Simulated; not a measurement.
Run report: Al$_{3}$V, single-point calculation

- system: Al$_{3}$V (4 atoms in the cell)
- method: DFT PBEsol, scalar-relativistic, plane waves, PAW

The structure derives from a Materials Project entry. The run did not end well. It belongs to a series of runs on one base structure; here: input drawn at random. Figures and captions count atoms from 1; the log counts them from 0 in places.

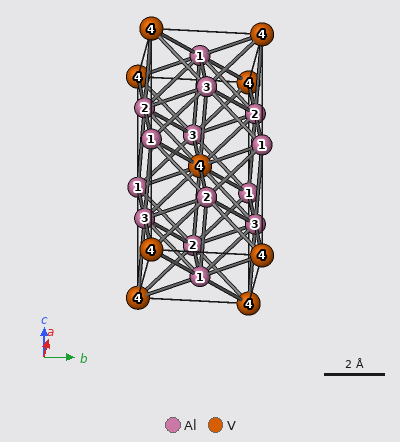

Figure 1. The structure as given in the input (ball-and-stick view of the cell 2 times as large as that of the calculation, set on its symmetry axes, seen at an oblique angle; atoms are numbered from 1 in the order of the input). Near neighbours in the crystal (not all of them lie inside the picture): Al has 8 Al at 2.65 to 2.78 Å and 4 V at 2.65 to 2.78 Å; V has 12 Al at 2.65 to 2.78 Å.

## What the run reported

| quantity | value |
| --- | --- |
| outcome | stopped at the time limit |
| space group (tolerance 0.01 Å) | I4/mmm (139) |
| hardware | 1 thread of Arm Neoverse N1, 90 GiB of memory available, shared host |
| wall time | 45 s |
| peak memory | 0.29 GiB |

## Diagnosis

The run was cut off by its time limit, so the output is incomplete. Notes on the run: filled and empty bands overlap.

## Input
```yaml
crystal:
  lattice:
    - [-1.8707112942, 1.8707112942, 4.1189881939]
    - [1.8707112942, -1.8707112942, 4.1189881939]
    - [1.8707112942, 1.8707112942, -4.1189881939]
  atoms:
    - { symbol: Al, position: [0.5, 0.5, 0.0] }
    - { symbol: Al, position: [0.75, 0.25, 0.5] }
    - { symbol: Al, position: [0.25, 0.75, 0.5] }
    - { symbol: V, position: [0.0, 0.0, 0.0] }
basis:
  ecutwfc: 420
kpoints:
  mp_grid: { kspacing: 0.69 }
hamiltonian:
  xc: pbesol
scf:
  occupations: { method: fixed }
  max_iter: 68
output:
  forces: true
  stress: true
  eigenvalues: true
  bader: true
```

Command:
```bash
dft run input.yaml --threads 1 --pin off --max-ram 1331MiB --backend cpu --events-out ev --progress --plain --runs-dir out
```

## What the program printed
```
Engine: dft, aarch64-unknown-linux-gnu
Pseudopotentials: kind: paw
Pseudopotential: Al, paw, valence charge 3, recommended cutoff 420 eV (normal), Al.paw
Pseudopotential: V, paw, valence charge 13, recommended cutoff 420 eV (normal), V.paw
Functional definition: PBEsol
  exchange = pbesol_x
  correlation = pbesol_c
Crystal: 4 atoms, lattice volume = 57.659 Å³
Basis set: ecut = 420 eV, 1097 PW (Γ), exchange–correlation on 72×72×72 points (8 copies of the dense FFT grid, shifted against one another)
Bands: 15, of which v1, the nominal top of the filled ones, is band 11 counted from 1 (10 counted from 0)
Symmetry: 16 space group operations
Space group: I4/mmm (ITA 139), of the structure as read, at distance tolerance 3.9e-5 Å
k-points: 13 of 64
Non-local potential: Al, projectors of the file, l = 0: 2, l = 1: 2, l = 2: 1
Non-local potential: V, projectors of the file, l = 0: 3, l = 1: 2, l = 2: 3, l = 3: 1
PAW form: soft (Blöchl's): semilocal exchange-correlation on the pseudo side does not see the compensation charge
PAW frozen core: Al, regenerated for the run's functional, and the local potential with it (the file was generated under x = pbe(κ = 0.804, μ = 0.2195149727645171), c = pbe(β = 0.06672455060314922))
PAW frozen core: V, regenerated for the run's functional, and the local potential with it (the file was generated under x = pbe(κ = 0.804, μ = 0.2195149727645171), c = pbe(β = 0.06672455060314922))
PAW one-centre angular grid: Al, 110 points (default); XC on 64 Gauss nodes
PAW one-centre angular grid: V, 590 points (default); XC on 64 Gauss nodes
Initial density: superposition of atomic densities (neutral atoms: chi_scale 0, normalization atom), corrected by the library's trained network
Initial wavefunctions: pseudopotential atomic-orbital guess
Functional: x = pbesol(κ = 0.804, μ = 0.12345679012345678), c = pbesol(β = 0.046)
SCF iter   1: F=—  HF=-4460.026918 eV  |F-HF|=—  |Δ(HF+E_count)|=         —  Δρ=4.63e-3  dr2=1.98e-2  ethr=1.77e-3  ⟨swp⟩=4.2  Hψ=923  notcnv=0  defer=13
preconditioner: auto → none  [insulator: Δε(μ)=0.056 eV  Ē_g=5.403 eV  n_scr=10 (ndim 8)  ℏωp=18.3 eV  f_vac=0.000  ε∞_Penn≈12.5]
SCF iter   2: F=—  HF=-4460.040796 eV  |F-HF|=—  |Δ(HF+E_count)|=   1.39e-2  Δρ=1.30e-2  dr2=1.40e-1  ethr=8.98e-5  ⟨swp⟩=2.8  Hψ=423  notcnv=0  defer=26
SCF iter   3: F=—  HF=-4460.024619 eV  |F-HF|=—  |Δ(HF+E_count)|=   1.62e-2  Δρ=1.92e-3  dr2=2.50e-3  ethr=8.98e-5  ⟨swp⟩=3.0  Hψ=368  notcnv=0  defer=23
SCF iter   4: F=—  HF=-4460.024356 eV  |F-HF|=—  |Δ(HF+E_count)|=   2.63e-4  Δρ=4.65e-4  dr2=4.08e-5  ethr=1.14e-5  ⟨swp⟩=2.0  Hψ=252  notcnv=0  defer=25
SCF iter   5: F=—  HF=-4460.024373 eV  |F-HF|=—  |Δ(HF+E_count)|=   1.69e-5  Δρ=5.30e-5  dr2=9.43e-7  ethr=1.85e-7  ⟨swp⟩=2.5  Hψ=251  notcnv=0
SCF iter   6: F=—  HF=-4460.024373 eV  |F-HF|=—  |Δ(HF+E_count)|=   1.43e-7  Δρ=1.49e-5  dr2=1.63e-7  ethr=4.55e-10  ⟨swp⟩=5.8  Hψ=909  notcnv=0
SCF iter   7: F=-4460.024373 eV  HF=-4460.024373 eV  |F-HF|=2.31e-10  |Δ(HF+E_count)|=   1.29e-8  Δρ=5.93e-7  dr2=2.19e-10  ethr=4.55e-10  ⟨swp⟩=3.3  Hψ=527  notcnv=0
WARN: a fill by count may have filled part of one level: at k-index 12 the highest filled band, 10.667732 eV, and the lowest empty band, 10.667732 eV, stand 1.954e-14 eV apart, within the solve's uncertainty, 3.162e-4 eV. If they are one level, whatever splits it, however little, can move the result. A smearing (`scf.occupations.method` with a `width`) well over the split that the run's distortions make, where the deck can take one, can fill the level evenly. On an open shell (a free atom, a radical) an even fill, a smearing's or one that the run's symmetry operations hold, can lie tenths of an eV above a state that splits the level, and an energy difference taken against it is then off by as much. To look for that state on an open shell, re-run with `crystal.symmetry.detect: false`, without `crystal.symmetry.time_reversal: true` (on a non-collinear deck from a starting moment too), where the deck allows it, and compare the energies; that run can end on one of several states, or fail to converge. If the gap is true, a tighter SCF threshold (`scf.convergence.dr2_threshold`, or `saddle.dr2_threshold`, `phonons.dr2_threshold` by `fd` or `hamiltonian.hubbard.lr.dr2_threshold` where that key governs the SCF) lowers that uncertainty; where it stays it is the eigensolver's: a larger `scf.n_extra_bands` or, on support functions, `scf.eigensolver.kind: davidson` lowers it. See `scf.occupations.method`, Limitations, in the input reference
SCF 1 converged in 7 iterations: F = -4460.024373 eV  dr2 = 2.19e-10
```

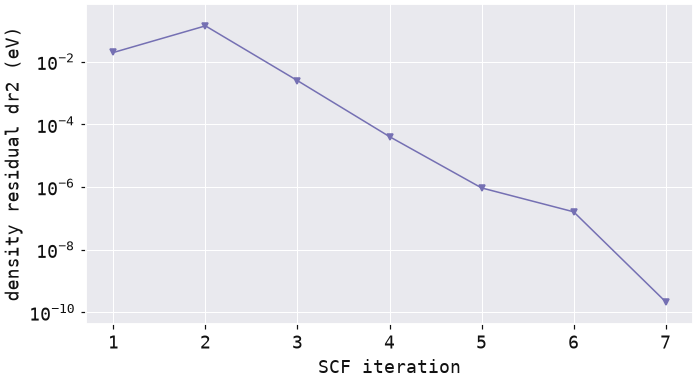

Figure 2. Convergence of the self-consistent field: density residual dr2 against the SCF iteration. The run ended after 7 iterations.

```
  greatest PAW one-centre occupation: 0.999 electrons in one spin orbital (limit 2), on the V atom at site 3 (counted from 0), in its partial waves of l = 0
```
